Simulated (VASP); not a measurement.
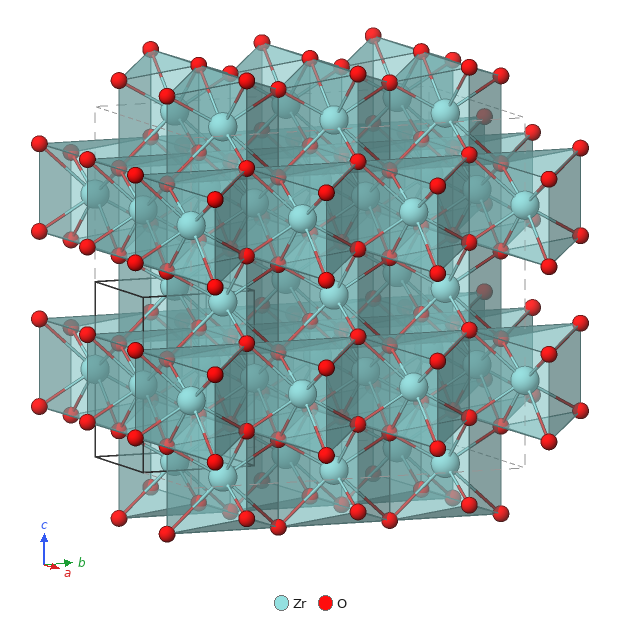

Polyhedra are drawn about Zr (bonds: O–Zr below 2.7 Å); other atoms are plain spheres.

The compound is ZrO2 (space group P4_2/nmc, No. 137), taken as the end point of a relaxation with VASP, VASP Kohn-Sham DFT of a periodic cell, BLYP with D3, VASP PAW PBE potentials, recommended.

What figure surrounds each Zr atom, and what does it share with the other drawn polyhedra?

Zr: ZrO8 cube, sharing edges with twelve neighbours.

What is the connectivity of the polyhedra: isolated, groups, chains, layers or framework?

They form a three-dimensional framework of edge-sharing cubes.

Cost: the BLYP+D3 cell relaxation behind this (6 atoms in its input) took 7.8 min (wall time) on one MPI rank of Intel Xeon 6975P-C (Granite Rapids). Launch command: `mpirun -np 1 vasp_std > vasp.out`. The host was shared with other jobs.
